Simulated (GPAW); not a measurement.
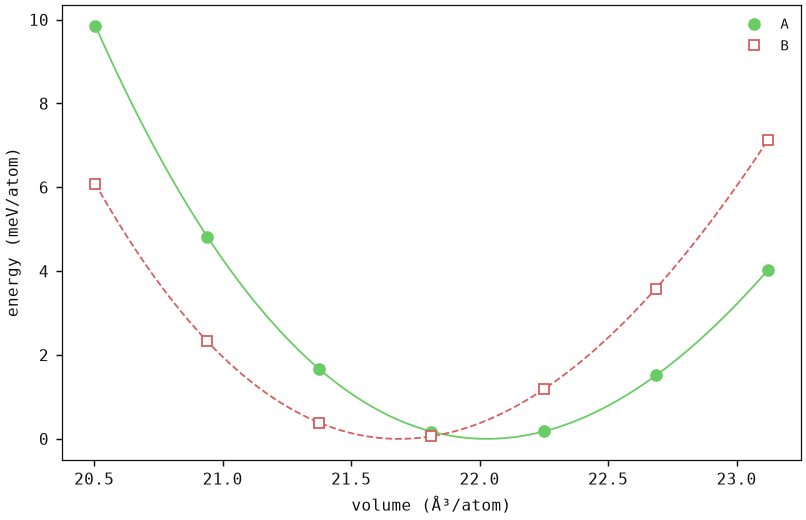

The figure compares two calculations of the energy against volume, each curve from its own zero. The first is for NaCl, space group Fm-3m (No. 225).

The cell holds 2 atoms.

How it was computed, with GPAW 26.7.0: PAW DFT in plane waves, on a grid or in atomic orbitals, no spin polarisation; energies at scaled volumes of the given cell, shape and fractions fixed, counted from the fit's minimum, third-order Birch-Murnaghan fit. Level: PBEsol with D4.

- k mesh: 7×7×7
- occupations: Fermi–Dirac
- smearing width: 0.05 eV
- potentials: PAW data sets made by gpaw setup for the functional
- wave cutoff: 800 eV
- program settings: basis pw

In the second, the level changes from PBEsol with D4 to PBEsol.

Which of A and B is the second calculation, and what did the change do?

Answer. A. The equilibrium volume rises from 21.69 to 22.03 Å³/atom (+1.6 %) and the bulk modulus falls from 27.2 to 26.1 GPa (−4.0 %).

V0 and the bulk modulus come from third-order Birch–Murnaghan fits.

Wall time of the runs with 2 atoms in the input: PBEsol equation of state, 72 s; PBEsol+D4 equation of state, 75 s. They ran on one thread of Arm Neoverse V2. This isn't a like-for-like benchmark. The hosts were shared with other jobs, which can slow a run.
